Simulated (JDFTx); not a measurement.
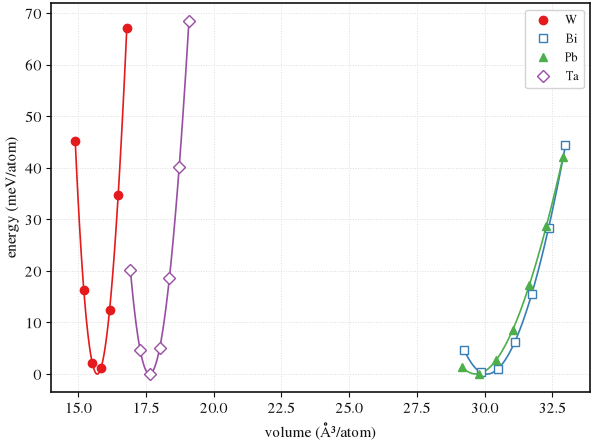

Plotted: energy against volume, with one curve for each element, for Bi, Pb, Ta and W (all in space group Im-3m (No. 229)).

How it was computed, with JDFTx 1.7.0 (patched build): plane-wave DFT, no spin polarisation; energies at scaled volumes of the given cell, shape and fractions fixed, counted from the fit's minimum, third-order Birch-Murnaghan fit. Level: PBEsol.

- occupations: Fermi–Dirac
- smearing width: 0.05 eV
- potentials: PseudoDojo SR PBEsol 0.4.1 standard

Settings that differ: W: density cutoff 4030 eV, wave cutoff 1010 eV, k mesh 12×12×12; Bi: density cutoff 3590 eV, wave cutoff 898 eV, k mesh 9×9×9; Pb: density cutoff 3050 eV, wave cutoff 762 eV, k mesh 9×9×9; Ta: density cutoff 3160 eV, wave cutoff 789 eV, k mesh 11×11×11.

### Order the curves by fitted equilibrium volume, smallest first.

W 15.709, Ta 17.639, Pb 29.679, Bi 30.085 Å³/atom.

### Order the curves by fitted bulk modulus, smallest first.

Pb 48.9, Bi 60.6, Ta 211.6, W 317.0 GPa.

Limits of the calculation: spin-orbit coupling left out, heavy elements (Bi, Pb).

The computed values:

W:
| volume (Å³/atom) | energy (meV/atom) |
| --- | --- |
| 14.90 | 45.27 |
| 15.21 | 16.30 |
| 15.53 | 2.04 |
| 15.85 | 1.18 |
| 16.16 | 12.46 |
| 16.48 | 34.76 |
| 16.80 | 67.04 |

Bi:
| volume (Å³/atom) | energy (meV/atom) |
| --- | --- |
| 29.25 | 4.61 |
| 29.87 | 0.30 |
| 30.49 | 1.02 |
| 31.12 | 6.26 |
| 31.74 | 15.55 |
| 32.36 | 28.39 |
| 32.98 | 44.39 |

Pb:
| volume (Å³/atom) | energy (meV/atom) |
| --- | --- |
| 29.17 | 1.38 |
| 29.79 | 0.06 |
| 30.41 | 2.62 |
| 31.03 | 8.53 |
| 31.65 | 17.33 |
| 32.27 | 28.66 |
| 32.90 | 42.13 |

Ta:
| volume (Å³/atom) | energy (meV/atom) |
| --- | --- |
| 16.93 | 20.26 |
| 17.29 | 4.70 |
| 17.65 | 0.01 |
| 18.01 | 5.00 |
| 18.37 | 18.64 |
| 18.73 | 40.06 |
| 19.09 | 68.49 |
